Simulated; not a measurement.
## Single-point calculation of InSe (part 1 of 2)

- system: InSe (R3m, 64 atoms in the cell)
- method: DFT PBE, scalar-relativistic, plane waves, PAW, no spin polarisation

The structure derives from an entry of the Crystallography Open Database.

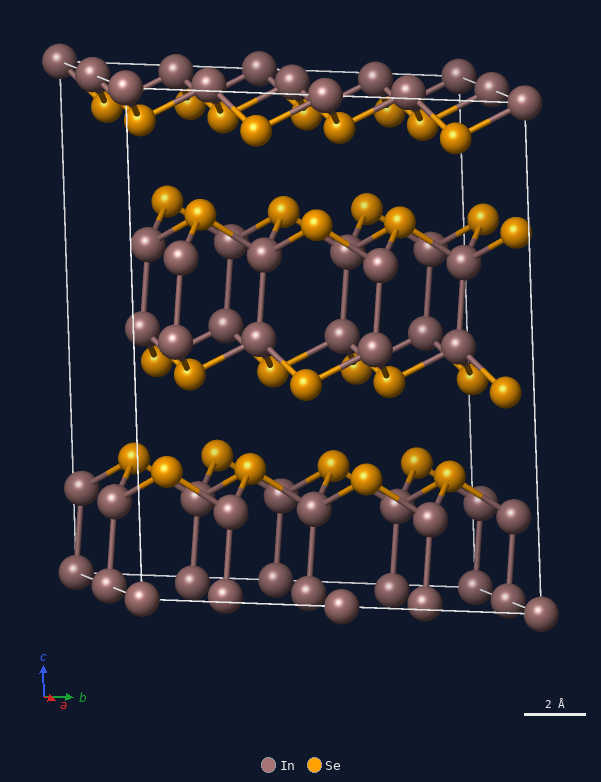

Figure 1. The input geometry (ball-and-stick view of the cell of the calculation, seen slightly off an axis). An atom can appear more than once, as a periodic image.

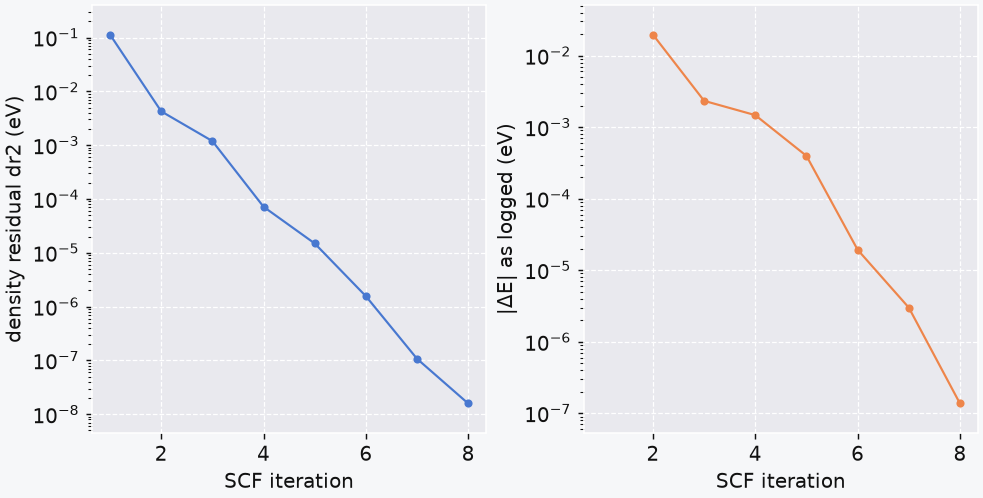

Figure 2. Convergence of the self-consistent field: density residual dr2 and size of the energy change against the SCF iteration. The residual falls at every step.

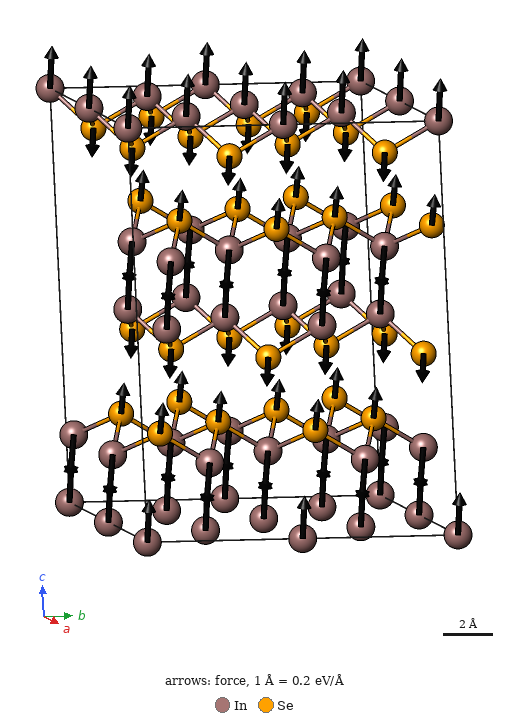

Figure 3. Forces on the atoms as black arrows (ball-and-stick view of the cell of the calculation, seen slightly off an axis). The largest act on In17, In18, In19, In20, In21, In22 and 10 more (0.37 eV/Å); In1, In2, In3, In4, In5, In6 and 10 more (0.36 eV/Å); Se49, Se50, Se51, Se52, Se53, Se54 and 10 more (0.26 eV/Å); Se33, Se34, Se35, Se36, Se37, Se38 and 10 more (0.25 eV/Å). Atoms are counted from 1 in the order of the input and aren't labelled in the picture. The geometry is not a stationary point of this energy.

The input and output of the run follow.

### Input file
```yaml
crystal:
  lattice:
    - [-4.0, -6.928203, 0.0]
    - [12.0, -6.928203, 0.0]
    - [0.0, 2.309401, 16.88]
  atoms:
    - { symbol: In, position: [0.0, 0.0, 0.0] }
    - { symbol: In, position: [0.5, 0.0, 0.0] }
    - { symbol: In, position: [0.25, 0.25, 0.0] }
    - { symbol: In, position: [0.375, 0.125, 0.5] }
    - { symbol: In, position: [0.75, 0.25, 0.0] }
    - { symbol: In, position: [0.875, 0.125, 0.5] }
    - { symbol: In, position: [0.5, 0.5, 0.0] }
    - { symbol: In, position: [0.625, 0.375, 0.5] }
    - { symbol: In, position: [0.0, 0.5, 0.0] }
    - { symbol: In, position: [0.125, 0.375, 0.5] }
    - { symbol: In, position: [0.75, 0.75, 0.0] }
    - { symbol: In, position: [0.875, 0.625, 0.5] }
    - { symbol: In, position: [0.25, 0.75, 0.0] }
    - { symbol: In, position: [0.375, 0.625, 0.5] }
    - { symbol: In, position: [0.125, 0.875, 0.5] }
    - { symbol: In, position: [0.625, 0.875, 0.5] }
    - { symbol: In, position: [0.041775, 0.013925, 0.1671] }
    - { symbol: In, position: [0.541775, 0.013925, 0.1671] }
    - { symbol: In, position: [0.291775, 0.263925, 0.1671] }
    - { symbol: In, position: [0.416775, 0.138925, 0.6671] }
    - { symbol: In, position: [0.791775, 0.263925, 0.1671] }
    - { symbol: In, position: [0.916775, 0.138925, 0.6671] }
    - { symbol: In, position: [0.541775, 0.513925, 0.1671] }
    - { symbol: In, position: [0.666775, 0.388925, 0.6671] }
    - { symbol: In, position: [0.041775, 0.513925, 0.1671] }
    - { symbol: In, position: [0.166775, 0.388925, 0.6671] }
    - { symbol: In, position: [0.791775, 0.763925, 0.1671] }
    - { symbol: In, position: [0.916775, 0.638925, 0.6671] }
    - { symbol: In, position: [0.291775, 0.763925, 0.1671] }
    - { symbol: In, position: [0.416775, 0.638925, 0.6671] }
    - { symbol: In, position: [0.166775, 0.888925, 0.6671] }
    - { symbol: In, position: [0.666775, 0.888925, 0.6671] }
    - { symbol: Se, position: [0.231187, 0.077062, 0.924748] }
    - { symbol: Se, position: [0.731187, 0.077062, 0.924748] }
    - { symbol: Se, position: [0.481188, 0.327063, 0.924752] }
    - { symbol: Se, position: [0.606187, 0.202062, 0.424748] }
    - { symbol: Se, position: [0.981188, 0.327063, 0.924752] }
    - { symbol: Se, position: [0.106187, 0.202062, 0.424748] }
    - { symbol: Se, position: [0.731187, 0.577062, 0.924748] }
    - { symbol: Se, position: [0.856188, 0.452063, 0.424752] }
    - { symbol: Se, position: [0.231187, 0.577062, 0.924748] }
    - { symbol: Se, position: [0.356188, 0.452063, 0.424752] }
    - { symbol: Se, position: [0.981187, 0.827062, 0.924748] }
    - { symbol: Se, position: [0.106187, 0.702062, 0.424748] }
    - { symbol: Se, position: [0.481187, 0.827062, 0.924748] }
    - { symbol: Se, position: [0.606187, 0.702062, 0.424748] }
    - { symbol: Se, position: [0.356187, 0.952062, 0.424748] }
    - { symbol: Se, position: [0.856187, 0.952062, 0.424748] }
    - { symbol: Se, position: [0.310537, 0.103512, 0.242148] }
    - { symbol: Se, position: [0.810538, 0.103513, 0.242152] }
    - { symbol: Se, position: [0.560537, 0.353512, 0.242148] }
    - { symbol: Se, position: [0.685537, 0.228512, 0.742148] }
    - { symbol: Se, position: [0.060537, 0.353512, 0.242148] }
    - { symbol: Se, position: [0.185537, 0.228512, 0.742148] }
    - { symbol: Se, position: [0.810537, 0.603512, 0.242148] }
    - { symbol: Se, position: [0.935537, 0.478512, 0.742148] }
    - { symbol: Se, position: [0.310537, 0.603512, 0.242148] }
    - { symbol: Se, position: [0.435537, 0.478512, 0.742148] }
    - { symbol: Se, position: [0.060537, 0.853512, 0.242148] }
    - { symbol: Se, position: [0.185537, 0.728512, 0.742148] }
    - { symbol: Se, position: [0.560537, 0.853512, 0.242148] }
    - { symbol: Se, position: [0.685537, 0.728512, 0.742148] }
    - { symbol: Se, position: [0.435537, 0.978512, 0.742148] }
    - { symbol: Se, position: [0.935537, 0.978512, 0.742148] }
basis:
  ecutwfc: 420
  fft_grid_basis: typed
kpoints:
  mp_grid: { grid: [2, 1, 1] }
hamiltonian:
  xc: pbe
  pseudopotentials: { kind: paw }
scf:
  occupations: { method: gaussian, width: 0.05 }
output:
  forces: true
  stress: false
  eigenvalues: true
  bader: false
  write_density: true
  volumetric_format: npy
```

Launched with:
```bash
dft run input.yaml --threads 8 --pin off --max-ram 16384MiB --backend cpu --events-out ev --progress --plain --runs-dir out
```

### Log
```
Warning: the atoms were moved onto the symmetric positions of the space group found under crystal.symmetry.tolerance 1.0e-5 (fractional; no operation is sought that the atoms, as they stand in a round, miss by more than twice it, and no atom is moved by as much as it), and the run uses the moved positions. Before a round's move an operation carried an atom to 6.81e-5 Å from where it should land, the largest such distance. Atom 49 (counting from 0) moved farthest, by 6.39e-5 Å; the longest move in fractions of the cell, of whichever atom, is 0.39 of the tolerance, in 1 round. To run the atoms as typed, lower crystal.symmetry.tolerance until the operations that they miss are no longer found, or set crystal.symmetry.detect: false (a key that needs symmetry detection or time reversal refuses this as the deck is read). The positions used, in the order of the run's atom list: position: [0.0, 0.0, 0.0]; position: [0.5, 0.0, 0.0]; position: [0.25, 0.25, 0.0]; position: [0.375, 0.125, 0.5]; position: [0.75, 0.25, 0.0]; position: [0.875, 0.125, 0.5]; position: [0.5, 0.5, 0.0]; position: [0.625, 0.375, 0.5]; position: [0.0, 0.5, 0.0]; position: [0.125, 0.375, 0.5]; position: [0.75, 0.75, 0.0]; position: [0.875, 0.625, 0.5]; position: [0.25, 0.75, 0.0]; position: [0.375, 0.625, 0.5]; position: [0.125, 0.875, 0.5]; position: [0.625, 0.875, 0.5]; position: [0.041775, 0.013925, 0.1671]; position: [0.541775, 0.013925, 0.1671]; position: [0.291775, 0.263925, 0.1671]; position: [0.416775, 0.138925, 0.6671]; position: [0.791775, 0.263925, 0.1671]; position: [0.916775, 0.138925, 0.6671]; position: [0.541775, 0.513925, 0.1671]; position: [0.666775, 0.388925, 0.6671]; position: [0.041775, 0.513925, 0.1671]; position: [0.166775, 0.388925, 0.6671]; position: [0.791775, 0.763925, 0.1671]; position: [0.916775, 0.638925, 0.6671]; position: [0.291775, 0.763925, 0.1671]; position: [0.416775, 0.638925, 0.6671]; position: [0.166775, 0.888925, 0.6671]; position: [0.666775, 0.888925, 0.6671]; position: [0.23118725, 0.07706224999999996, 0.924749]; position: [0.73118725, 0.07706224999999996, 0.924749]; position: [0.48118725, 0.32706224999999994, 0.924749]; position: [0.60618725, 0.20206224999999997, 0.42474900000000004]; position: [0.98118725, 0.32706224999999994, 0.924749]; position: [0.10618725000000001, 0.20206224999999997, 0.42474900000000004]; position: [0.73118725, 0.57706225, 0.924749]; position: [0.85618725, 0.45206225, 0.42474900000000004]; position: [0.23118725, 0.57706225, 0.924749]; position: [0.35618725, 0.45206225, 0.42474900000000004]; position: [0.98118725, 0.82706225, 0.924749]; position: [0.10618725000000001, 0.70206225, 0.42474900000000004]; position: [0.48118725, 0.82706225, 0.924749]; position: [0.60618725, 0.70206225, 0.42474900000000004]; position: [0.35618725, 0.95206225, 0.42474900000000004]; position: [0.85618725, 0.95206225, 0.42474900000000004]; position: [0.3105370625, 0.10351206250000004, 0.24214825]; position: [0.8105370625, 0.10351206250000004, 0.24214825]; position: [0.5605370625, 0.35351206250000006, 0.24214825]; position: [0.6855370625, 0.22851206250000003, 0.7421482500000001]; position: [0.06053706250000005, 0.35351206250000006, 0.24214825]; position: [0.18553706250000004, 0.22851206250000003, 0.7421482500000001]; position: [0.8105370625, 0.6035120625, 0.24214825]; position: [0.9355370625, 0.4785120625, 0.7421482500000001]; position: [0.3105370625, 0.6035120625, 0.24214825]; position: [0.4355370625, 0.4785120625, 0.7421482500000001]; position: [0.06053706250000005, 0.8535120625, 0.24214825]; position: [0.18553706250000004, 0.7285120625, 0.7421482500000001]; position: [0.5605370625, 0.8535120625, 0.24214825]; position: [0.6855370625, 0.7285120625, 0.7421482500000001]; position: [0.4355370625, 0.9785120625, 0.7421482500000001]; position: [0.9355370625, 0.9785120625, 0.7421482500000001];
Engine: dft, aarch64-unknown-linux-gnu
Pseudopotentials: kind: paw
Pseudopotential: In, paw, valence charge 13, recommended cutoff 420 eV (normal), In.paw
Pseudopotential: Se, paw, valence charge 16, recommended cutoff 420 eV (normal), Se.paw
Functional definition: PBE
  parameter kappa = 0.804
  parameter beta = 0.06672455060314922
  exchange = pbe_x(kappa = kappa, mu = beta*pi^2/3)
  correlation = pbe_c(beta = beta)
Crystal: 64 atoms, lattice volume = 1871.169 Å³
Basis set: ecut = 420 eV, 36627 PW (Γ), exchange–correlation on 108×192×240 points (8 copies of the dense FFT grid, shifted against one another)
Bands: 557, of which v1, the nominal top of the filled ones, is band 464 counted from 1 (463 counted from 0)
Symmetry: 16 space group operations
Space group: R3m (ITA 160), of the structure as read, at distance tolerance 1.2e-4 Å
k-points: 2
Non-local potential: In, projectors of the file, l = 0: 2, l = 1: 2, l = 2: 2, l = 3: 2
Non-local potential: Se, projectors of the file, l = 0: 2, l = 1: 2, l = 2: 3, l = 3: 1
PAW form: soft (Blöchl's): semilocal exchange-correlation on the pseudo side does not see the compensation charge
PAW one-centre angular grid: In, 590 points (default); XC on 64 Gauss nodes
PAW one-centre angular grid: Se, 590 points (default); XC on 64 Gauss nodes
Initial density: superposition of atomic densities (neutral atoms: chi_scale 0, normalization atom), corrected by the library's trained network
Initial wavefunctions: pseudopotential atomic-orbital guess
Functional: x = pbe(κ = 0.804, μ = 0.2195149727645171), c = pbe(β = 0.06672455060314922)
```

Time and hardware: a run of the calculation behind this (64 atoms in its input) needed 32 s of wall time on 8 threads of Arm Neoverse V2, with a peak memory of 8.5 GiB. The host was shared, so the time is rough. The program was a development build.
